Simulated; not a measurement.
LuSe. A set of calculations on one system.

Space group Fm-3m; the calculation finds a residual pressure of about 3 GPa at this fixed cell.

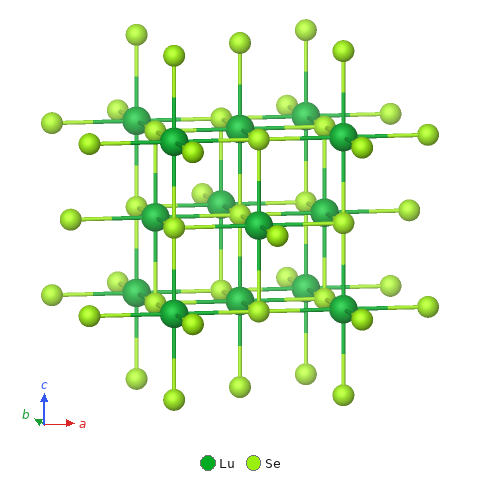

The conventional cell.

Input file:

```
crystal:
  lattice:
    - [0.0, 2.788, 2.788]
    - [2.788, 0.0, 2.788]
    - [2.788, 2.788, 0.0]
  atoms:
    - { symbol: Lu, position: [0.0, 0.0, 0.0] }
    - { symbol: Se, position: [0.5, 0.5, 0.5] }
basis:
  ecutwfc: 420
  fft_grid_basis: typed
kpoints:
  mp_grid: { grid: [10, 10, 10] }
hamiltonian:
  xc: pbe
  pseudopotentials: { kind: paw }
scf:
  occupations: { method: gaussian, width: 0.05 }
output:
  forces: true
  stress: true
  eigenvalues: true
  bader: true
  write_density: true
  volumetric_format: npy
  elf: true
```

Run with:

```sh
dft run input.yaml --threads 1 --pin off --max-ram 2560MiB --backend cpu --events-out ev --progress --plain --runs-dir out
```

The picture shows the conventional cell (a = 5.58 Å, b = 5.58 Å, c = 5.58 Å, α = 90.00°, β = 90.00°, γ = 90.00°).

All numbers below come from DFT PBE, scalar-relativistic, plane waves, PAW.

Core electrons are frozen (PAW), so the maps are meaningful between the atoms, not at the nuclei.

## 1. Bonding charge

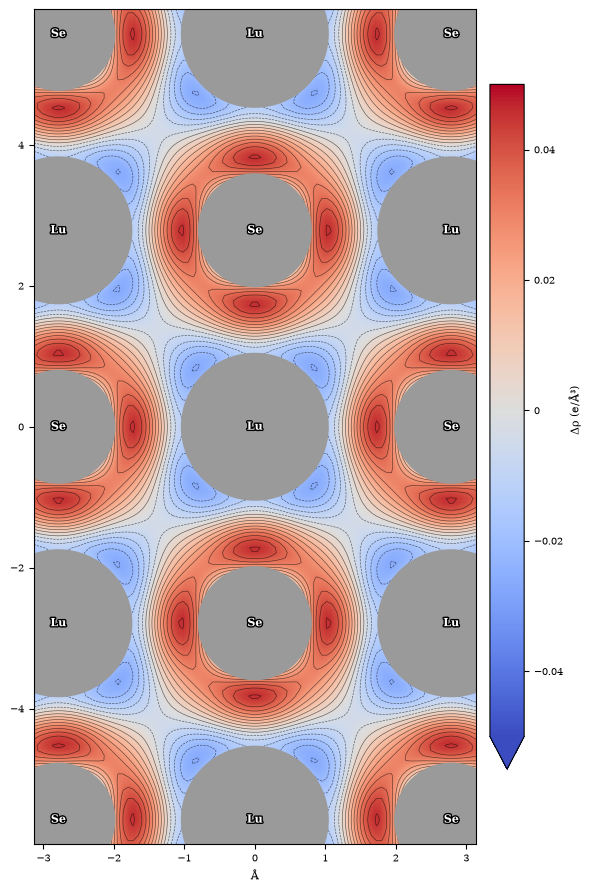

*Bonding charge density, ρ(crystal) − Σ ρ(neutral atoms): a map on the (010) plane of the conventional cell, with grey discs over the atomic cores. Cores are masked to 1.0 Å (Lu) and 0.8 Å (Se).*

Question: Where does charge go when the atoms form this crystal?

Answer: Lu–Se (2.79 Å): Δρ is +0.02 e/Å³ at the midpoint, so little or no bond charge builds up halfway.
- Over the whole cell, outside the masked cores, the largest gain, 0.05 e/Å³, lies 1.0 Å from a selenium nucleus, and the largest loss, 0.03 e/Å³, lies 1.2 Å from a lutetium nucleus.
- The rearranged charge, half the integral of |Δρ|, is about 0.16 e an atom.
- Bader charges: Lu +1.55 and Se −1.55 e.

## 2. Change of volume

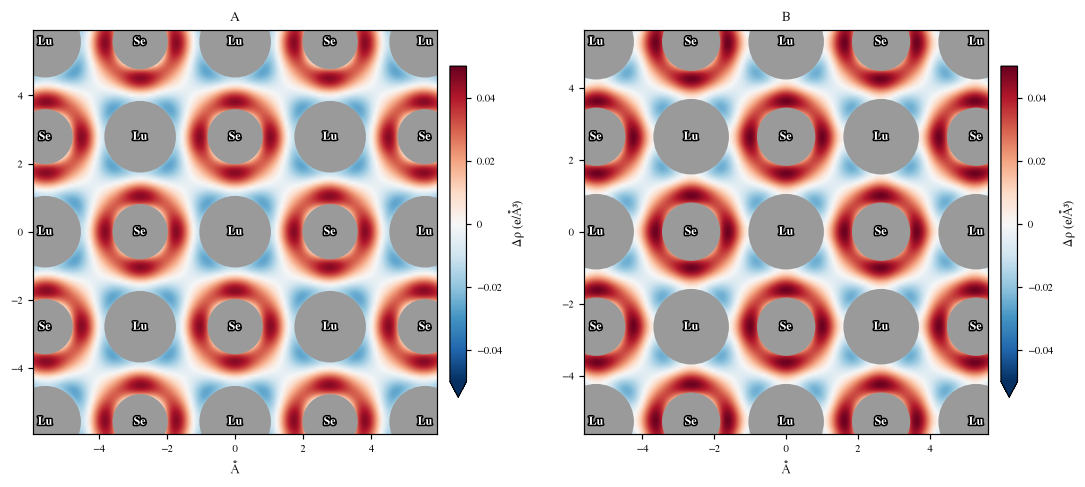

LuSe: deformation density on the (010) plane of the conventional cell at two volumes, with the same fractional coordinates and one colour scale. Grey discs cover the cores.

Question: How do the two volumes compare, and how does the bonding charge respond?

Answer: A is the larger cell: B has 85 % of the volume of A. From A to B, Lu–Se goes from 2.79 to 2.64 Å, and Δρ at its midpoint from +0.02 to +0.03 e/Å³. The pressure is 3 GPa in A and 25 GPa in B. Bader charges in A: Lu +1.55 and Se −1.55 e; in B: Lu +1.48 and Se −1.48 e. The rearranged charge is 0.16 e an atom in A and 0.15 e in B.

## 3. Moving an atom

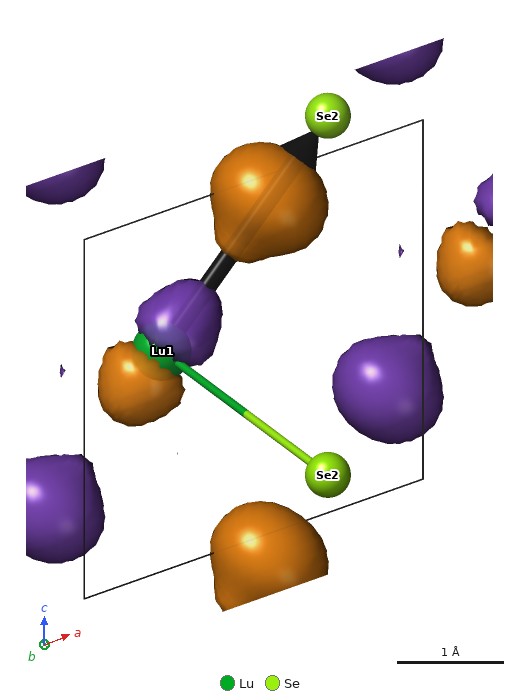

Lu1 was moved by 0.05 Å along [1 −1 1] in the axes of the cell drawn (arrow, not to scale). Change of the density less the rigid motion of the neutral atom's own density: orange surfaces at +0.003 and purple ones at −0.003 e/Å³, in the cell of the calculation (origin moved) seen along the b axis.

Question: How do the electrons respond beyond following the atom?

Answer: About 0.02 e is rearranged in the cell. Outside the cores the largest gain, 0.008 e/Å³, lies 1.0 Å from a selenium nucleus, and the largest loss lies there too, on other sides.

Question: What restoring force does the calculation give for this move?

Answer: The force on it changes by 0.36 eV/Å along the move, against it: a stiffness of about 7.2 eV/Å² for this sublattice shift.

## 4. Putting it together

Charge passes from Lu (Pauling electronegativity 1.27) to Se (2.55), the direction that the scale predicts; the Bader charges fall short of whole formal charges, as they usually do. The two pressures give a mean stiffness −ΔP/Δln V of about 135 GPa over this range, with the atoms held at their fractional positions.

Run times: 26 s (base cell), 22 s (scaled cell) and 41 s (moved atom), on 1 thread of Arm Neoverse N1 (shared host).
